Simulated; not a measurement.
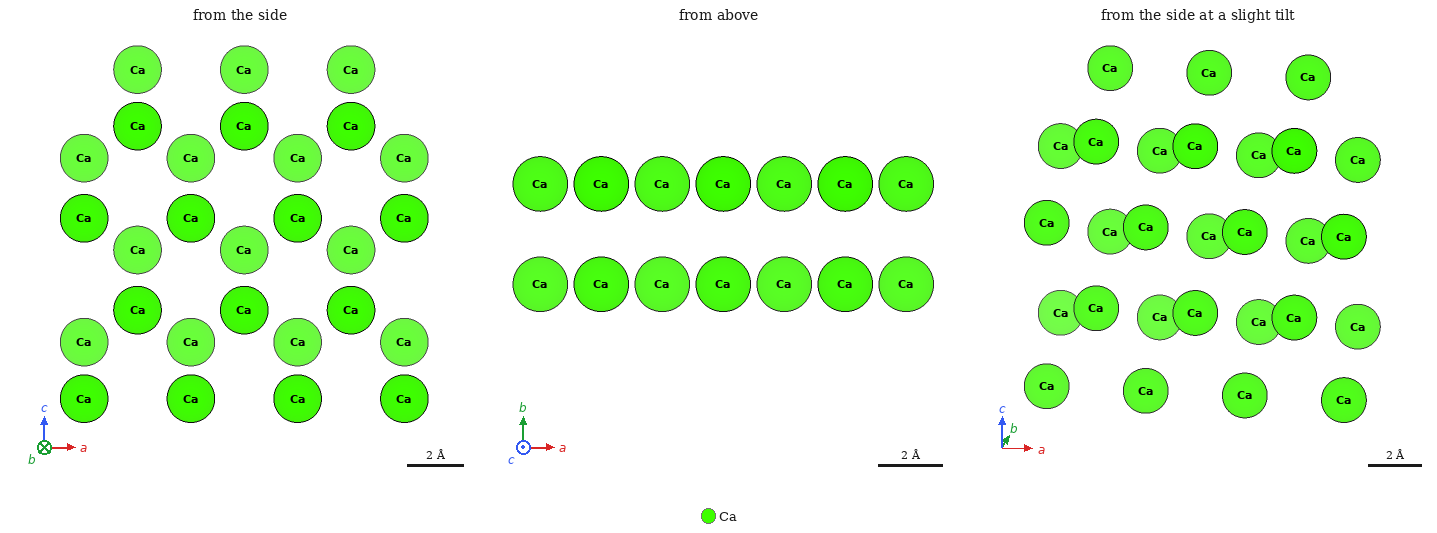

A spheres-only picture of a periodic slab, seen from the side, from above and from the side at a slight tilt. The surface normal points up in side views; the vacuum is left out. 3×1 cells are drawn in the plane, with atoms at the edges repeated.

The cell holds 8 Ca. The slab was cut from bulk Ca (P6_3/mmc).

What is the thickness of the slab?

About 12 Å from the lowest to the highest atom.

Name the atomic layers in order from the top face down.

Eight planes: Ca / Ca / Ca / Ca / Ca / Ca / Ca / Ca.

Which lattice plane is parallel to the surface?

(1 0 0).

Theory: DFT PBEsol, scalar-relativistic, plane waves, PAW. Numerical settings: plane waves up to 420 eV, a 9×6×1 mesh of k-points, Gaussian smearing of 0.1 eV, no spin polarisation.

State the work functions.

2.61 eV on both faces.

The cell started as a structure based on an entry of the Crystallography Open Database, from which, or from its relaxed cell, a slab was cut. The atoms were relaxed in a fixed cell with DFT PBEsol, scalar-relativistic, plane waves, PAW.

The PBEsol relaxation behind this (8 atoms in its input) took 4.2 min on one thread (processor not recorded). The program was a development build.
